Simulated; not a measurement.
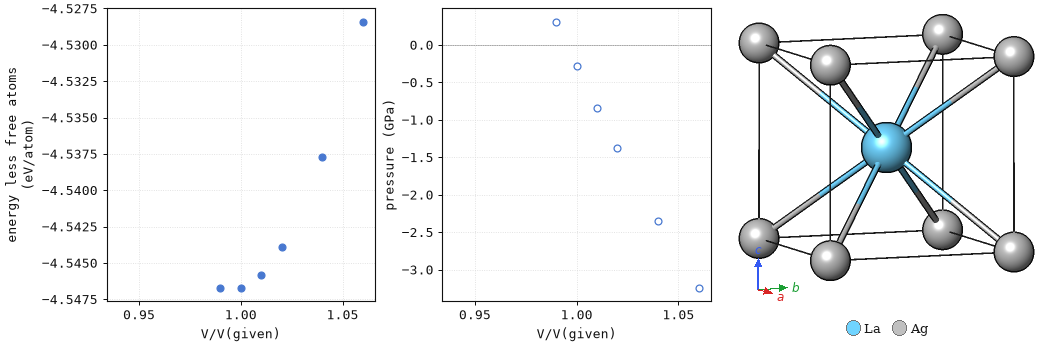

The picture above shows the energy less free atoms and pressure against V/V(given) for LaAg, space group Pm-3m (No. 221). The conventional cell is drawn beside the plot.

Cell as given: a = 3.760 Å, b = 3.760 Å, c = 3.760 Å, α = 90.00°, β = 90.00°, γ = 90.00°; 2 atoms.

Computed with an electronic-structure code: periodic Kohn-Sham DFT of a crystal at fixed atoms, scaled to the stated factor times the given cell; pressure positive in compression, energy less spherical unpolarised free atoms. Level: PBEsol.

method all-electron LAPW; relativity scalar; k mesh 9×9×9; occupations Fermi–Dirac; smearing width 0.08 eV; basis error target 0.25 (meV/atom); nucleus Gaussian.

V(given) is 26.58 Å³/atom.

The points at V/V(given) 0.94, 0.96 and 0.98 are left out of the plot. What values does the calculation give there?

| V/V(given) | energy less free atoms (eV/atom) | pressure (GPa) |
| --- | --- | --- |
| 0.94 | −4.5304 | 3.771 |
| 0.96 | −4.5404 | 2.279 |
| 0.98 | −4.5457 | 0.933 |

Limits of the calculation: no spin-orbit coupling on heavy atoms.

Run times: 9 timed runs behind this (inputs of 2 atoms) took 9.5 to 17 s of wall time each (median 9.8 s), on one thread of Intel Xeon 6975P-C (Granite Rapids). The hosts were shared, so the times are rough. The program was a development build.
